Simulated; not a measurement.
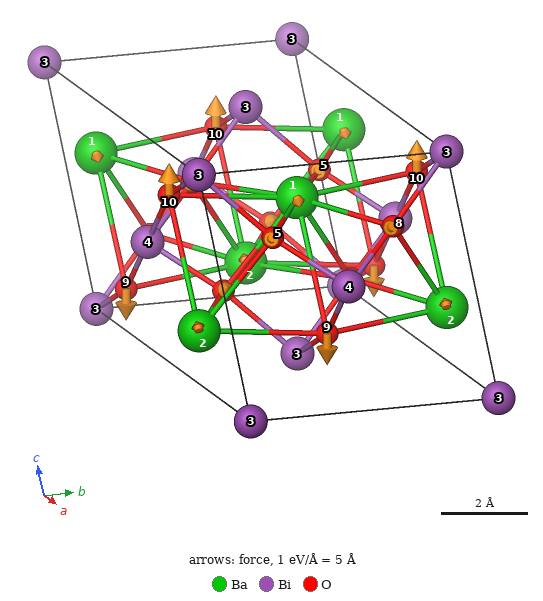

Starting geometry of crystalline BaBiO$_{3}$ (set up in C2/m) with the computed forces as orange arrows. A ball-and-stick model of the conventional cell (2 times the calculation's cell), seen slightly off an axis. Lengths and directions refer to the drawn axes.

Level of theory: DFT r2SCAN, scalar-relativistic, plane waves, PAW. Set-up: plane-wave cutoff 500 eV; k-point mesh 8 × 8 × 8; occupations gaussian; smearing width 0.01 eV; no spin polarisation; cell and atoms relaxed; force threshold 0.005 eV/Å; at most 80 steps.

Q: Is this structure relaxed? If not, where do the atoms go?

A: It isn't relaxed: the largest force vector, on O atoms, is 0.16 eV/Å. The atoms end up moving mostly along the starting forces (cosine between the two patterns 0.85). Over 5 accepted moves (6 points after the start) the energy falls by 2.2 meV per atom. Largest force component: 0.16 eV/Å at the start, 0.005 eV/Å at the end. The pressure goes from 0.68 to −0.02 GPa. At 1 point the geometry stayed and the basis and grid were re-selected for the new cell (energy shift of less than 0.05 meV per atom at most each time). The largest moves relative to the cell, 0.069 Å, are those of O atoms. By element the largest moves are O 0.069 Å, Ba 0.023 Å. Bi stays in place. The drawn cell changes as follows: a 10.646 → 10.640 Å (−0.1 %), b 6.145 → 6.151 Å (+0.1 %), c 6.191 → 6.208 Å (+0.3 %); the volume changes by +0.4 %. Near-neighbour distances that change, for instance: Ba–O 3.315 → 3.378 Å, Ba–O 3.454 → 3.509 Å, Ba–O 3.269 → 3.324 Å, Ba–O 2.891 → 2.839 Å. Among the angles between lasting bonds that change: Bi–O–Bi 160.3° → 156.8°, Ba–O–Ba 165.1° → 161.8°, Bi–O–Bi 165.1° → 162.1°. The space group stays C2/m (No. 12). Cost: 6.2 min on 2 threads of Intel(R) Xeon(R) Platinum 8488C (Sapphire Rapids) (shared host), peak memory 1.8 GiB.
